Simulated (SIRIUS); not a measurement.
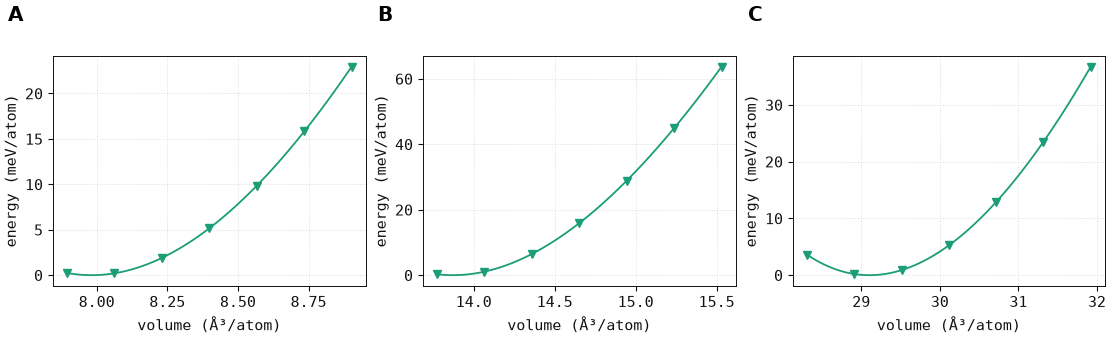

Each panel shows the energy against volume for one of these solids: Cu₃Sn, Fm-3m (No. 225); Li₂O, Fm-3m (No. 225); TlBiSe₂, R-3m (No. 166).

Method: all-electron LAPW DFT, no spin polarisation; energies at scaled volumes of the given cell, shape and fractions fixed, counted from the fit's minimum, third-order Birch-Murnaghan fit (SIRIUS 7.12.0). Level: PBEsol.

Q: Which panel belongs to which solid?

A: A is Li₂O (energy from 0.19 meV/atom to 22.95 meV/atom, V0 7.982 Å³/atom, B0 82.5 GPa); B is Cu₃Sn (energy from 0.29 meV/atom to 63.72 meV/atom, V0 13.87 Å³/atom, B0 130 GPa); C is TlBiSe₂ (energy from 0.25 meV/atom to 36.72 meV/atom, V0 29.1 Å³/atom, B0 50.9 GPa).

For TlBiSe₂, limits of the calculation: spin-orbit coupling left out, heavy elements; shape and atomic fractions are frozen while scaling, which makes layered, chain and framework solids too stiff.

Timing: 3 timed runs behind this (PBEsol equation of state; inputs of 3 to 4 atoms) needed 6 to 43 min of wall time each, on 1 to 2 threads of Arm Neoverse V1 or Arm Neoverse V2. The hosts were shared with other jobs.
